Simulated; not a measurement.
**Run report: W, single-point calculation**

System: W (slab, 3 atoms in the cell).
Method: DFT PBE, scalar-relativistic, plane waves, PAW, no spin polarisation.

The structure derives from an entry of the Crystallography Open Database. Figures and captions count atoms from 1; the log counts them from 0 in places.

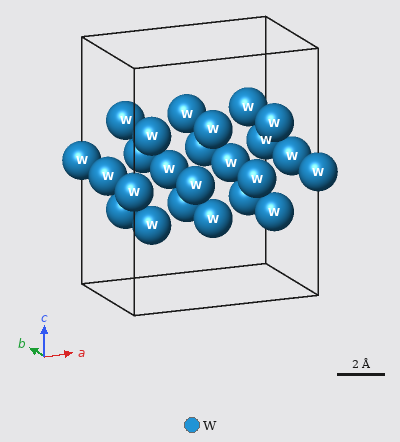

The structure as given in the input (spheres-only view of the 3 × 2 repeat of the cell, with the vacuum cut short, seen slightly off an axis).

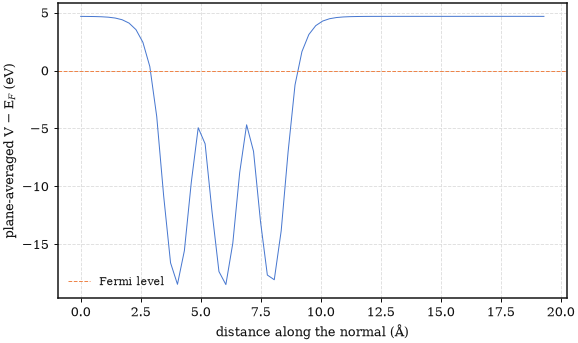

Plane average of the electrostatic potential energy of an electron across the cell, from the Fermi level. The vacuum level lies 4.68 eV above the Fermi level.

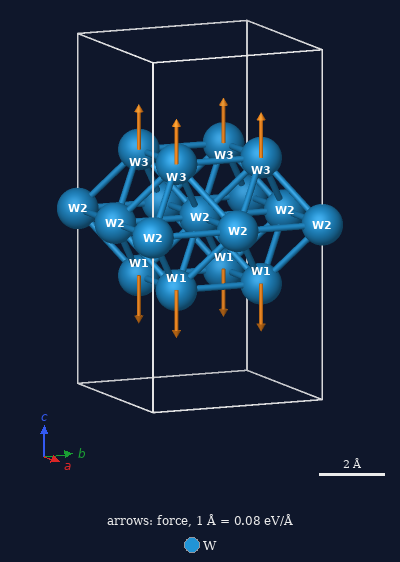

Forces on the atoms as orange arrows (ball-and-stick view of the 2 × 2 repeat of the cell, with the vacuum cut short, seen slightly off an axis; atoms are numbered from 1 in the order of the input); the smallest are left out. The largest act on W1 (0.12 eV/Å); W3 (0.11 eV/Å). The geometry is not a stationary point of this energy.

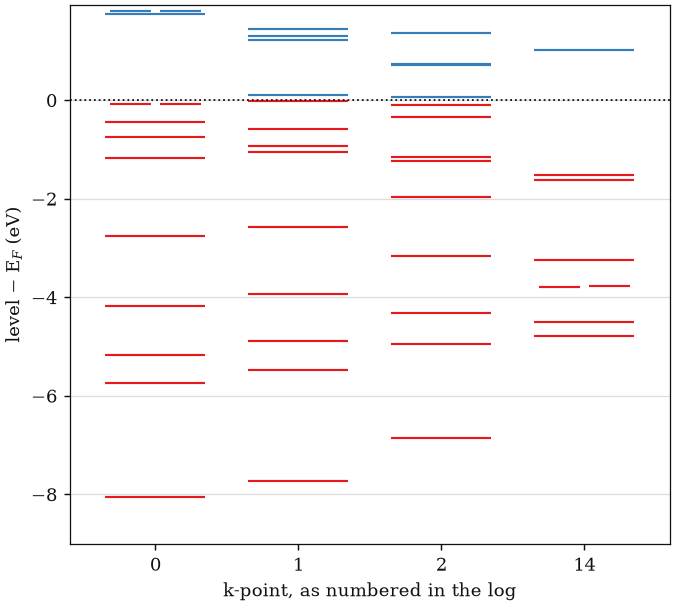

Kohn–Sham levels near the Fermi level (dotted) at the few k-points that the log prints; levels within 0.02 eV of each other stand side by side. The system is metallic on the full mesh.

These pictures come from the run below.

### The input
```yaml
crystal:
  lattice:
    - [2.8545944802, 0.0, 0.0]
    - [0.0, 2.8545944802, 0.0]
    - [0.0, 0.0, 19.4438254008]
  atoms:
    - { symbol: W, position: [0.5, 0.5, 0.2057208352] }
    - { symbol: W, position: [0.0, 0.0, 0.3071090604] }
    - { symbol: W, position: [0.5, 0.5, 0.4085525989] }
basis:
  ecutwfc: 420
kpoints:
  mp_grid: { grid: [9, 9, 1] }
hamiltonian:
  xc: pbe
scf:
  occupations: { method: gaussian, width: 0.1 }
output:
  forces: true
  eigenvalues: true
efield:
  axis: 3
  dipole_correction: true
  ramp_width: 0.04
```

Launch command:
```bash
dft run input.yaml --threads 1 --pin off --max-ram 3072MiB --backend cpu --events-out ev --progress --plain --runs-dir out
```

### What the program printed
```
Engine: dft, x86_64-unknown-linux-gnu
Pseudopotentials: kind: paw
Pseudopotential: W, paw, valence charge 14, recommended cutoff 420 eV (normal), W.paw
Functional definition: PBE
  parameter kappa = 0.804
  parameter beta = 0.06672455060314922
  exchange = pbe_x(kappa = kappa, mu = beta*pi^2/3)
  correlation = pbe_c(beta = beta)
Crystal: 3 atoms, lattice volume = 158.442 Å³
Basis set: ecut = 420 eV, 3117 PW (Γ), exchange–correlation on 40×40×270 points (8 copies of the dense FFT grid, shifted against one another)
Bands: 26, of which v1, the nominal top of the filled ones, is band 21 counted from 1 (20 counted from 0)
Symmetry: 8 space group operations
Space group: P4mm (ITA 99), of the structure as read, at distance tolerance 5.4e-5 Å
k-points: 15 of 81
Non-local potential: W, projectors of the file, l = 0: 3, l = 1: 2, l = 2: 2, l = 3: 1
PAW form: soft (Blöchl's): semilocal exchange-correlation on the pseudo side does not see the compensation charge
PAW one-centre angular grid: W, 590 points (default); XC on 64 Gauss nodes
Initial density: superposition of atomic densities (neutral atoms: chi_scale 0, normalization atom), corrected by the library's trained network
Initial wavefunctions: pseudopotential atomic-orbital guess
Functional: x = pbe(κ = 0.804, μ = 0.2195149727645171), c = pbe(β = 0.06672455060314922)
SCF iter   1: F=—  HF=-31149.717645 eV  |F-HF|=—  |Δ(HF+E_count)|=         —  Δρ=1.13e-2  dr2=1.30e0  ethr=1.77e-3  p=-0.000 e·Å  D=-3.47e-5 V/Å  ΔV_dip=0.00 eV  dr2_dipole=2.32e-7  V_vac-E_F(+/−)=4.82/4.82 eV  ⟨swp⟩=7.3  Hψ=1958  notcnv=0
efield: sawtooth ramp at fractional position 0.7871 (placed from the atoms, in the widest stretch of the axis that holds none; the zero of the levels goes with the place), width 0.0400; the density the first Hamiltonian is built on has a dipole p = -0.000 e·Å; the dipole correction subtracts the counter field D = -3.47e-5 V/Å, which shifts the + side's vacuum level by +0.00 eV against the − side's; the planar-averaged density in the ramp window peaks in size at 6.9e-6 e/Å³
preconditioner: auto → LDOS  [metal: Δε(μ)=0.023 eV  Ē_g=3.934 eV  σ=0.100 eV  W_gap=0.13  n_scr=12 (ndim 8)  ℏωp=12.5 eV  f_vac=0.581  D(μ)=8.34/eV (n_scr^D=70)  β→1.0]
SCF iter   2: F=—  HF=-31149.642726 eV  |F-HF|=—  |Δ(HF+E_count)|=   7.49e-2  Δρ=3.63e-3  dr2=1.51e-2  ethr=1.77e-3  p=-0.000 e·Å  D=-7.34e-5 V/Å  ΔV_dip=0.00 eV  dr2_dipole=6.36e-8  V_vac-E_F(+/−)=4.68/4.68 eV  ⟨swp⟩=1.9  Hψ=541  notcnv=0  defer=4
SCF iter   3: F=—  HF=-31149.646942 eV  |F-HF|=—  |Δ(HF+E_count)|=   4.22e-3  Δρ=1.61e-3  dr2=1.97e-2  ethr=3.59e-5  p=-0.000 e·Å  D=-6.59e-5 V/Å  ΔV_dip=0.00 eV  dr2_dipole=7.11e-6  V_vac-E_F(+/−)=4.71/4.71 eV  ⟨swp⟩=2.6  Hψ=770  notcnv=0  defer=4
SCF iter   4: F=—  HF=-31149.646002 eV  |F-HF|=—  |Δ(HF+E_count)|=   9.39e-4  Δρ=4.44e-4  dr2=4.81e-4  ethr=3.59e-5  p=-0.000 e·Å  D=-1.23e-4 V/Å  ΔV_dip=0.00 eV  dr2_dipole=6.99e-7  V_vac-E_F(+/−)=4.68/4.68 eV  ⟨swp⟩=2.3  Hψ=531  notcnv=0  defer=4
SCF iter   5: F=—  HF=-31149.645931 eV  |F-HF|=—  |Δ(HF+E_count)|=   7.09e-5  Δρ=9.91e-5  dr2=2.75e-5  ethr=1.14e-6  p=-0.000 e·Å  D=-9.29e-5 V/Å  ΔV_dip=0.00 eV  dr2_dipole=3.88e-7  V_vac-E_F(+/−)=4.68/4.68 eV  ⟨swp⟩=2.7  Hψ=703  notcnv=0  defer=4
SCF iter   6: F=—  HF=-31149.645892 eV  |F-HF|=—  |Δ(HF+E_count)|=   3.95e-5  Δρ=3.51e-5  dr2=2.38e-6  ethr=6.55e-8  p=-0.000 e·Å  D=-1.17e-4 V/Å  ΔV_dip=0.00 eV  dr2_dipole=1.75e-7  V_vac-E_F(+/−)=4.68/4.68 eV  ⟨swp⟩=2.1  Hψ=532  notcnv=0  defer=4
SCF iter   7: F=—  HF=-31149.645892 eV  |F-HF|=—  |Δ(HF+E_count)|=   1.08e-7  Δρ=1.05e-5  dr2=2.99e-7  ethr=5.67e-9  p=-0.000 e·Å  D=-1.01e-4 V/Å  ΔV_dip=0.00 eV  dr2_dipole=5.66e-8  V_vac-E_F(+/−)=4.68/4.68 eV  ⟨swp⟩=2.4  Hψ=646  notcnv=0  defer=4
SCF iter   8: F=-31149.645892 eV  HF=-31149.645892 eV  |F-HF|=1.21e-8  |Δ(HF+E_count)|=   8.41e-8  Δρ=4.43e-6  dr2=6.11e-8  ethr=2.38e-10  p=-0.000 e·Å  D=-1.10e-4 V/Å  ΔV_dip=0.00 eV  dr2_dipole=1.42e-8  V_vac-E_F(+/−)=4.68/4.68 eV  ⟨swp⟩=9.6  Hψ=1960  notcnv=0
SCF 1 converged in 8 iterations: F = -31149.645892 eV  dr2 = 6.11e-8
  greatest PAW one-centre occupation: 1.000 electrons in one spin orbital (limit 2), on the W atom at site 2 (counted from 0), in its partial waves of l = 0
SCF converged after 8 iterations
Free energy (F): -31149.645892 eV
Harris-Foulkes:  -31149.645892 eV  (|F-HF|=1.21e-8)
Internal energy: -31149.601839 eV  (E = F + TS)
E sigma→0 (E₀):  -31149.623866 eV
Entropy (-TS):   -0.044053 eV (-14.684 meV/atom)
Fermi energy:    3.559259 eV
Dipole field:    D = 0.000071 V/Å  (p = 0.000062 e·Å, saw-weighted, corrected)
Work function:   Φ+ = 4.6826 eV   Φ− = 4.6840 eV
Levels:          The Fermi level and band energies are counted from a zero that moves with the ramp; work functions are not
--- Per-component energies (eV) ---
  E_band       = -1018.028612
  E_kinetic    = 1338.729307
  E_local      = -33359.136043  (includes V_loc(G=0)·N_el)
  E_nonlocal   = 6.008263
  E_hartree    = 16039.168749
  E_xc         = -793.715323
  E_vxc        = -707.004312  (∫ρ·V_xc dr)
  E_paw        = -25687.674843  (= ΣΔE_a)
  E_vpaw       = -374.972700  (= ΣTr[D̂ρ^β])
  E_aug_tail   = -0.000181  (compensation charges beyond the density's cutoff)
  E_efield     = 0.000000  (sawtooth field / dipole correction)
  E_vefield    = 0.000001  (∫n·V_field dr)
  E_ewald      = 11307.018231
  E_smearing   = -0.044053  (= −TS)
  E_closure    = -0.000000  (closes the sum)
  Σ components = -31149.645892   (vs F -31149.645892, Δ=0.00e0)
--- Forces (eV/Å), atoms counted from 1 ---
  atom   1  W     -0.00000000     0.00000000    -0.12051405
  atom   2  W     -0.00000000     0.00000000     0.00637085
  atom   3  W      0.00000000     0.00000000     0.11399836
  max |Σ_I F_I| component: 1.45e-4 eV/Å
--- Band table (eV; the first three rows and the last of 15) ---
  k-point 0: bands = ["-70.1660", "-70.1410", "-70.0098", "-34.8297", "-34.5113", "-34.1728", "-34.1728", "-34.0238", "-34.0238", "-34.0051", "-33.8371", "-33.8371", "-4.5029", "-2.1875", "-1.6090", "-0.6240", "0.8118", "2.3947", "2.8050", "3.1176", "3.4846", "3.4846", "5.3156", "5.3740", "5.3740", "5.5453"]
  k-point 1: bands = ["-70.1595", "-70.1370", "-70.0081", "-34.8085", "-34.5407", "-34.2142", "-34.1579", "-34.1568", "-34.0176", "-33.9502", "-33.9055", "-33.8409", "-4.1707", "-1.9099", "-1.3214", "-0.3745", "0.9820", "2.5012", "2.6305", "2.9836", "3.5440", "3.6692", "4.7822", "4.8536", "5.0000", "6.1228"]
  k-point 2: bands = ["-70.1425", "-70.1266", "-70.0043", "-34.7625", "-34.6411", "-34.3463", "-34.3194", "-34.1129", "-34.0460", "-34.0018", "-33.9512", "-33.8538", "-3.2984", "-1.3883", "-0.7599", "0.3887", "1.5950", "2.3328", "2.3962", "3.2148", "3.4656", "3.6314", "4.2680", "4.2975", "4.9186", "5.8916"]
  k-point 14: bands = ["-70.0745", "-70.0733", "-69.9662", "-34.7853", "-34.7837", "-34.5617", "-34.5376", "-34.4082", "-34.3785", "-34.2609", "-34.2426", "-34.1938", "-1.2363", "-0.9381", "-0.2284", "-0.2123", "0.3100", "1.9323", "2.0374", "4.5735", "5.5427", "5.6139", "6.6139", "6.9642", "7.0228", "7.4049"]
```

### Results in brief

- outcome: converged
- electrons treated: 42
- free energy: −31149.6459 eV
- work function, top face: 4.68 eV
- work function, bottom face: 4.68 eV
- Fermi energy: 3.559 eV
- gap on the k-point mesh: none (metallic)
- work function (upper face): 4.68 eV
- largest force (length of the vector): 0.121 eV/Å
- hardware: 1 thread of Intel Xeon @ 2.50GHz (Skylake/Cascade Lake), 64 GiB of memory available, shared host
- wall time: 5 s
- peak memory: 0.4 GiB

### Remarks

Spin–orbit coupling is left out, which matters for W.
